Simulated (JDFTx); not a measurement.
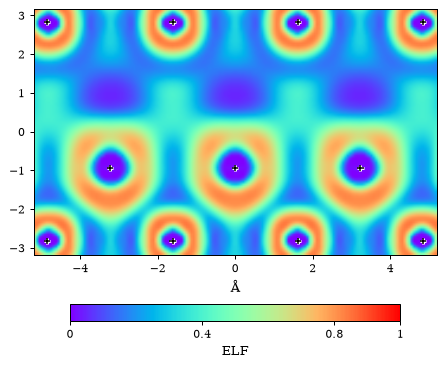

The ELF on a plane through atoms (crosses mark nuclei in the plane).

Theory: JDFTx 1.7.0 (patched build), Kohn-Sham DFT of a periodic cell, PBE, PseudoDojo-SR-PBE-0.5-standard.

Candidates:
A. Ca, a = 4.47 Å, b = 4.47 Å, c = 4.45 Å, α = 90.00°, β = 90.00°, γ = 90.00°. Space group I4/mmm; a cell that goes back to a database of computed crystals (as listed there, or changed since), not necessarily the ambient phase.
B. MoP, a = 3.27 Å, b = 3.27 Å, c = 3.23 Å, α = 90.00°, β = 90.00°, γ = 120.00°. Space group P-6m2; computed pressure about −6 GPa in this cell.
C. C, a = 3.49 Å, b = 3.49 Å, c = 3.49 Å, α = 90.00°, β = 90.00°, γ = 90.00°. Space group Fd-3m; computed pressure about 32 GPa in this cell.

Question: Which system is this?

Answer: Candidate B: MoP on the (110) plane of the conventional cell, which holds Mo and P. Mo–P (2.48 Å): the ELF peaks at about 0.80 in the valence shell of P, 0.8 Å from its nucleus, and is about 0.45 at the midpoint.

Time and hardware: 3 timed runs behind this (PBE equation of state) needed 16 to 97 s of wall time each, on one thread of Arm Neoverse V1 or Arm Neoverse V2. Launch command of the longest: `jdftx -c 1 -i Ca.in -o Ca.out`. The hosts were shared with other jobs, which can slow a run.
